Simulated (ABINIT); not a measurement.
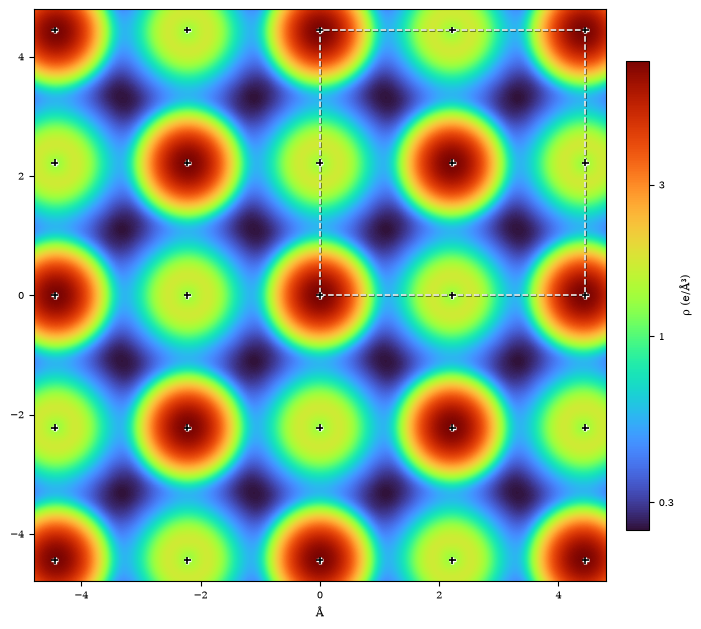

The valence electron density on a plane through atoms (crosses mark nuclei in the plane).

Theory: ABINIT 10.8.3, Kohn-Sham DFT of a periodic cell, LDA, JTH PAW PBE v2.0.

Candidates:
A. TaC, a = 4.45 Å, b = 4.45 Å, c = 4.45 Å, α = 90.00°, β = 90.00°, γ = 90.00°. Space group Fm-3m; computed pressure about −7 GPa in this cell.
B. AlN, a = 4.07 Å, b = 4.07 Å, c = 4.07 Å, α = 90.00°, β = 90.00°, γ = 90.00°. Space group Fm-3m; a structure from a database of computed crystals, not necessarily the ambient phase; computed pressure about −8 GPa in this cell.

**Which candidate gave the map?**

Candidate A: TaC on the (001) plane of the conventional cell, which holds Ta and C. Ta–C (2.22 Å): ρ is about 0.57 e/Å³ halfway.

Wall-clock times with 2 atoms in the input: LDA single point, 22 s; LDA band structure, 33 s. They ran on one thread of Arm Neoverse V1. This isn't a like-for-like benchmark. The hosts were shared with other jobs, which can slow a run.
